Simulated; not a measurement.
Read the following structure.

```
Na F
1.0
     4.50344    0.00000    0.00000
     0.00000    4.50344    0.00000
     0.00000    0.00000    4.50344
Na F
4 4
Cartesian
  0.0000 0.0000 0.0000
  0.0000 2.2517 2.2517
  2.2517 0.0000 2.2517
  2.2517 2.2517 0.0000
  2.2517 0.0000 0.0000
  2.2517 2.2517 2.2517
  0.0000 0.0000 2.2517
  0.0000 2.2517 0.0000
```

Q: Summarise the structure in words.

A: The formula is NaF. The symmetry is that of Fm-3m (No. 225), on a face-centred cubic lattice. The arrangement is known as rock salt (NaCl type). With Z = 4, the cell contains 4 Na, 4 F. The polyhedra are NaF6 octahedra; they share corners and edges. Each Na has six F in an octahedral arrangement at 2.25 Å. The coordination shell of F holds six Na in an octahedral arrangement at 2.25 Å. The bonds build a three-dimensional framework.

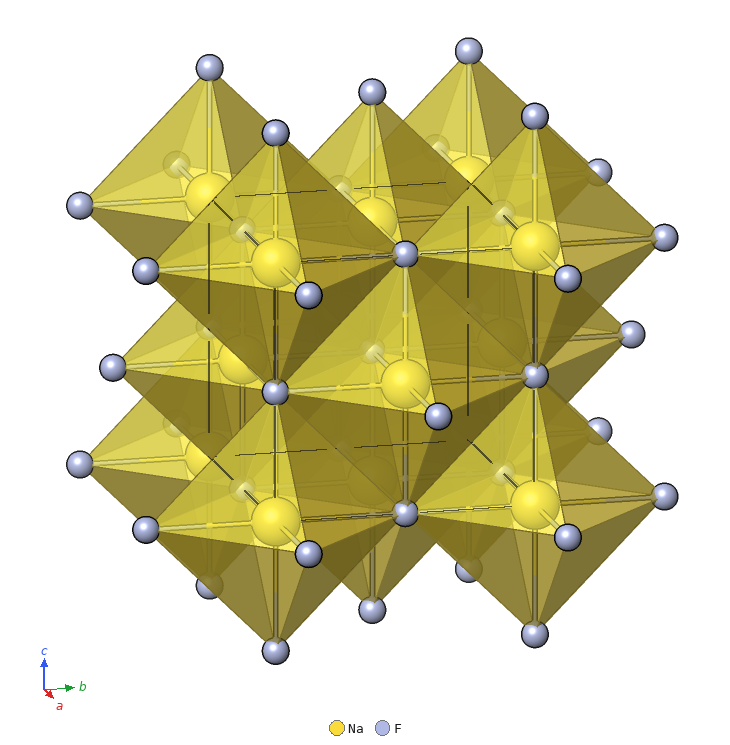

A polyhedral picture of a crystal structure, seen slightly off an axis. The parallelepiped is the conventional unit cell. Some neighbours outside the box are added. Colours: sodium yellow, fluorine light blue.

The structure comes from a structure based on an entry of the Crystallography Open Database. The cell was then strained or its atoms displaced on purpose. It was run through an electronic-structure code as a DFT input.

At this level of theory the cell isn't at rest (compressed, at 8 GPa), so its distances can differ from those at equilibrium, the more so the softer the solid.

Time and hardware: the PBE single point behind this (2 atoms in its input) took 0.93 s (wall time) on one thread of Arm Neoverse V1. The command was `dft run input.yaml --threads 1 --pin off --max-ram 2560MiB --backend cpu --events-out ev --progress --plain --runs-dir out`. The host was shared with other jobs. The program was a development build.
